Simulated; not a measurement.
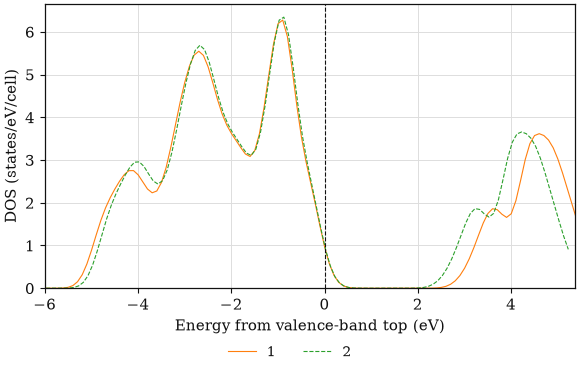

Total densities of states of RbNbO3, space group Amm2, 5 atoms in the primitive cell, relaxed with r2SCAN (a = 3.98 Å, b = 4.16 Å, c = 4.16 Å, α = 89.59°, β = 90.00°, γ = 90.00°), by two methods on the same cell. The DOS curves are built from the levels of the k mesh with Gaussians 0.55 eV wide, which also blur the band edges; ripples of that width can come from the mesh. Each is counted from its own valence-band top.

Q: Which curve is which? The methods: PBE, r2SCAN.

A: 1 is r2SCAN; 2 is PBE. r2SCAN gives a gap of 2.81 eV and PBE gives a gap of 2.43 eV.

Settings. r2SCAN: built-in PAW set, no spin polarisation, no spin-orbit coupling, 6×6×6 k mesh, 500 eV cutoff, fixed occupations. PBE: built-in PAW set, no spin polarisation, no spin-orbit coupling, 6×6×6 k mesh, 420 eV cutoff, Fermi-Dirac smearing of 0.02 eV.

Gaps are the smallest over all k points computed. The cell is at 0 GPa in r2SCAN and 4 GPa in PBE. LDA, GGA and most meta-GGA functionals understate gaps. r2SCAN: the PAW data sets were made with another functional.
